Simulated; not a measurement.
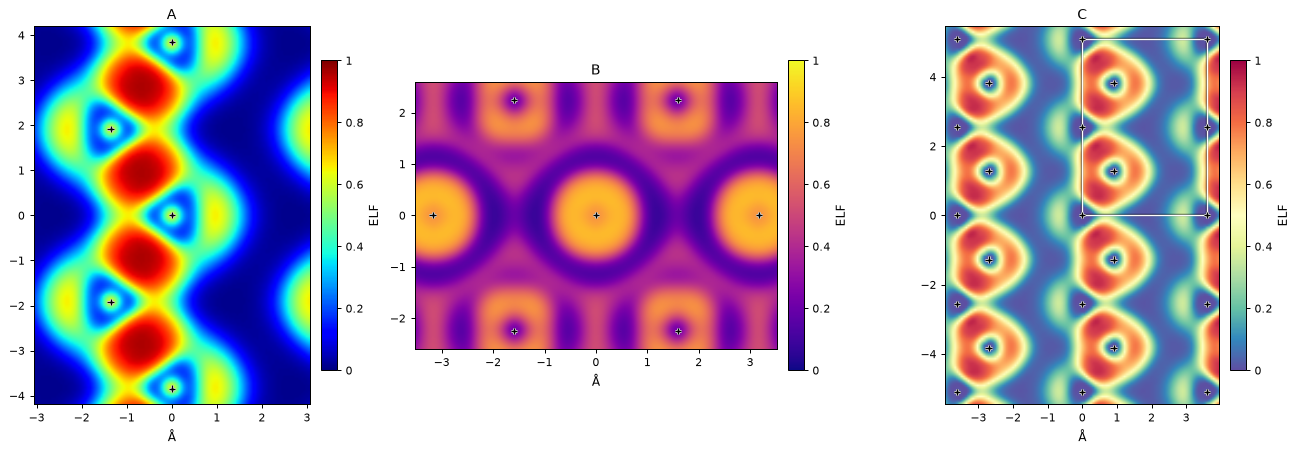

The electron localisation function of 3 systems, each on a plane through atoms (crosses mark nuclei in the plane).

Method: DFT r2SCAN, scalar-relativistic, plane waves, PAW.

System 1: Si, the (110) plane of the conventional cell. Space group Fd-3m; a generated structure, not necessarily the stable one.

```xyz
8
Lattice="5.4336 0.0000 0.0000 0.0000 5.4336 0.0000 0.0000 0.0000 5.4336" Properties=species:S:1:pos:R:3 pbc="T T T"
Si    2.7168    0.0000    0.0000
Si    0.0000    2.7168    0.0000
Si    0.0000    0.0000    2.7168
Si    2.7168    2.7168    2.7168
Si    4.0752    1.3584    1.3584
Si    1.3584    4.0752    1.3584
Si    1.3584    1.3584    4.0752
Si    4.0752    4.0752    4.0752
```

System 2: HfOs, the (11̄0) plane of the conventional cell. Space group Pm-3m; changed on purpose from its base cell (volume × 0.94); computed pressure about 17 GPa in this cell; computed without spin polarisation.

System 3: BN, the (011) plane of the conventional cell. Space group F-43m.

```xyz
8
Lattice="3.6097 0.0000 0.0000 0.0000 0.0000 -3.6097 0.0000 3.6097 0.0000" Properties=species:S:1:pos:R:3 pbc="T T T"
B     1.8049    0.0000   -1.8049
B     0.0000    1.8049   -1.8049
B     0.0000    0.0000    0.0000
B     1.8049    1.8049    0.0000
N     0.9024    0.9024   -2.7073
N     2.7073    2.7073   -2.7073
N     2.7073    0.9024   -0.9024
N     0.9024    2.7073   -0.9024
```

Question: Which map belongs to which system?

Answer: Panel A is system 1, Si: the plane holds Si. Si–Si (2.35 Å): the ELF peaks at about 0.95 between the atoms: localised, covalent bonding. Panel B is system 2, HfOs: the plane holds Hf and Os. Hf–Os (2.75 Å): the ELF is about 0.30 at the midpoint. Panel C is system 3, BN: the plane holds B and N. B–N (1.56 Å): the ELF peaks at about 0.95 between the atoms (a polar covalent bond).

Timing: 3 timed runs behind this (inputs of 2 atoms) took 5.9 to 28 s of wall time each, on one thread of various Arm Neoverse and Intel Xeon processors. Of these: r2SCAN cell relaxation, 5.9 s; r2SCAN single point, 28 s. Launch command: `dft run input.yaml --threads 1 --pin off --max-ram 2560MiB --backend cpu --events-out ev --progress --plain --runs-dir out`. The times give a sense of scale, and aren't a controlled comparison. The hosts were shared, and the program was a development build.
